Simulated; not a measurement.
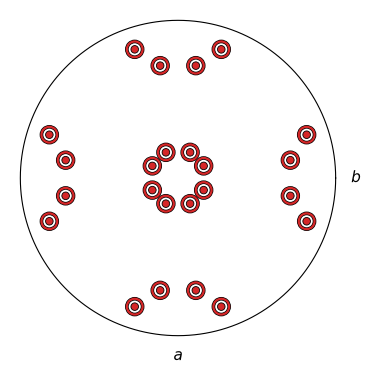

Stereographic projection: filled dots lie in the upper hemisphere, open rings in the lower. The c axis points at the viewer. The poles are all faces of one general form. Computed from the symmetry operations of a computed or model structure of composition MgAu.

> Which point group is this?

m-3m (Oh), order 48, cubic system: three fourfold axes, four threefold axes, six twofold axes, nine mirror planes, an inversion centre.

> Can such a crystal be piezoelectric, pyroelectric or chiral?

It is centrosymmetric, so neither piezoelectric nor pyroelectric; it is not chiral.

Cost: the run behind this (2 atoms in its input) took 24 s of wall time on one thread (processor not recorded). The program was a development build.
